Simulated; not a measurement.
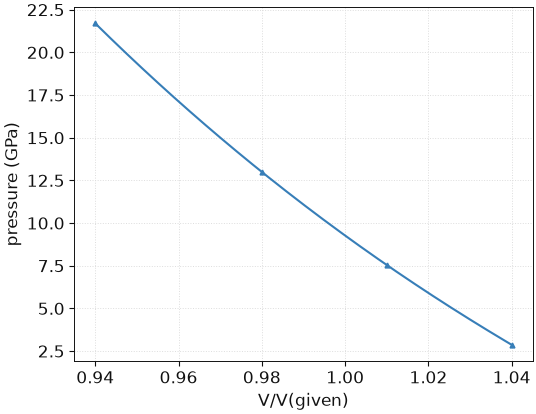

Plotted: pressure against V/V(given) for MoS₂, space group R3m (No. 160).

The given structure:
```cif
data_structure
_symmetry_space_group_name_H-M 'P 1'
_symmetry_Int_Tables_number 1
_cell_length_a 6.3898
_cell_length_b 6.3898
_cell_length_c 6.3898
_cell_angle_alpha 28.660
_cell_angle_beta 28.660
_cell_angle_gamma 28.660
_cell_volume 53.05
loop_
_atom_site_label
_atom_site_type_symbol
_atom_site_fract_x
_atom_site_fract_y
_atom_site_fract_z
_atom_site_occupancy
Mo1 Mo 0.00000 0.00000 0.00000 1
S1 S 0.74840 0.74840 0.74840 1
S2 S 0.58490 0.58490 0.58490 1
```

How it was computed, with an electronic-structure code: periodic Kohn-Sham DFT of a crystal at fixed atoms, scaled to the stated factor times the given cell; pressure positive in compression. Level: PBE.

| setting | value |
| --- | --- |
| method | frozen-core PAW |
| relativity | scalar |
| k mesh | 13×13×13 |
| occupations | Fermi–Dirac |
| smearing width | 0.05 eV |
| wave cutoff | 420 eV |
| PAW set | soft_2 |

V(given) is 17.68 Å³/atom.

From this curve and the settings, what does the calculation give for the largest field gradient Vzz at the same points?

The largest field gradient Vzz rises from −9.760 1e21 V/m² at V/V(given) 0.94 to −8.659 1e21 V/m² at 1.04.

```json
{"V/V(given)": "0.94", "largest field gradient Vzz (1e21 V/m²)": "-9.760"}
{"V/V(given)": "0.98", "largest field gradient Vzz (1e21 V/m²)": "-9.295"}
{"V/V(given)": "1.01", "largest field gradient Vzz (1e21 V/m²)": "-8.969"}
{"V/V(given)": "1.04", "largest field gradient Vzz (1e21 V/m²)": "-8.659"}
```

Caveats: field gradient without spin-orbit coupling on heavy atoms; the volumes run don't bracket the minimum of the energy, so any equilibrium value is extrapolated; the atomic fractions, and in a volume scan the shape, are frozen while scaling, which makes layered, chain and framework solids too stiff.

Cost: 4 timed runs behind this (inputs of 3 atoms) took 13 to 16 s of wall time each, on one thread of Intel Xeon Platinum 8488C (Sapphire Rapids). Launch command: `dft run input.yaml --threads 1 --pin off --max-ram 4096MiB --backend cpu --events-out ev --progress --plain --runs-dir out`. The hosts were shared, and the program was a development build.
